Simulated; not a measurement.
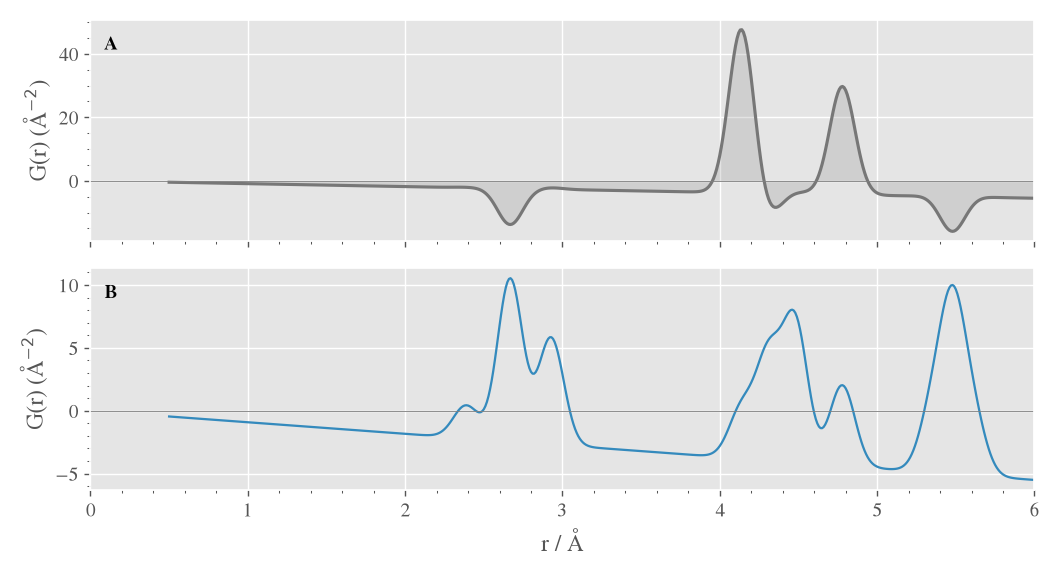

Two calculated pair distribution functions of the same structure of V3Ge, one with X-ray weights (atomic numbers) and one with neutron weights (tabulated coherent scattering lengths, natural isotope mix where the element has one), both with peak width σ = 0.08 Å. Structure used: the input geometry of an electronic-structure calculation (not necessarily at equilibrium).

> Tell the X-ray curve from the neutron curve.

Curve A is the neutron PDF and B the X-ray PDF. The weight that changes most is that of Ge–Ge (first at 4.14 Å): 0.10 for X-rays, 1.35 for neutrons. The scattering length of V is negative, so pairs with the other elements point downwards in the neutron curve.

> Give the weight with which each partial g(r) enters the total (Faber–Ziman weights, summing to 1).

```
 pair  X-ray  neutron
  V–V   0.47     0.03
 V–Ge   0.43    -0.38
Ge–Ge   0.10     1.35
```

Scattering lengths used: V -0.38 fm, Ge 8.19 fm.

Run time: the run behind this (8 atoms in its input) took 33 s on 2 threads (processor not recorded). The program was a development build.
